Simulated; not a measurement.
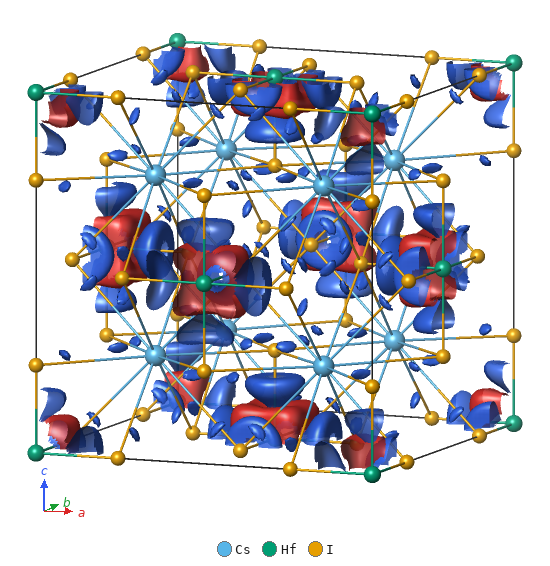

Figure. Cs$_{2}$HfI$_{6}$. Density of the crystal less the sum of free-atom densities: blue surfaces at +0.02 and red ones at −0.02 e/Å³, in the conventional cell seen slightly off an axis (the regions close to the nuclei are left out). Cores are masked to 1.0 Å (Cs), 1.0 Å (Hf) and 0.9 Å (I).

Space group Fm-3m.

The calculation used an electronic-structure code, DFT PBE, scalar-relativistic, plane waves, PAW.

In a PAW calculation such maps are meaningful between the atoms, not at the nuclei.

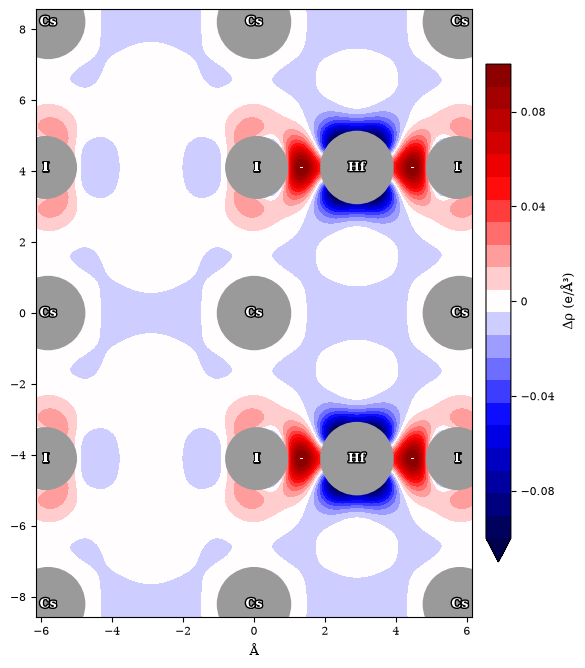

Second picture: a map on the (110) plane of the conventional cell, with grey discs over the atomic cores.

**What does the deformation density say about the bonding?**

Hf–I (2.83 Å): Δρ is +0.09 e/Å³ at the midpoint, with a peak of 0.1 e/Å³ 1.3 Å from I: bond charge of a polar bond.
- Over the whole cell, outside the masked cores, the largest gain, 0.1 e/Å³, lies 1.2 Å from an iodine nucleus and 1.6 Å from a hafnium one, and the largest loss lies at the edge of the masked core of Hf.
- The rearranged charge, half the integral of |Δρ|, is about 0.16 e an atom.
- Bader charges: Cs +0.83, Hf +1.98 and I −0.61 e.

**Does the calculation give a gap?**

It is gapped, with a Kohn–Sham gap of 2.1 eV on the k-point mesh.

Cost: the run behind this (9 atoms in its input) took 2.6 min of wall time on one thread of Arm Neoverse N1. Command: `dft run input.yaml --threads 1 --pin off --max-ram 3072MiB --backend cpu --events-out ev --progress --plain --runs-dir out`. The host was shared, and the program was a development build.
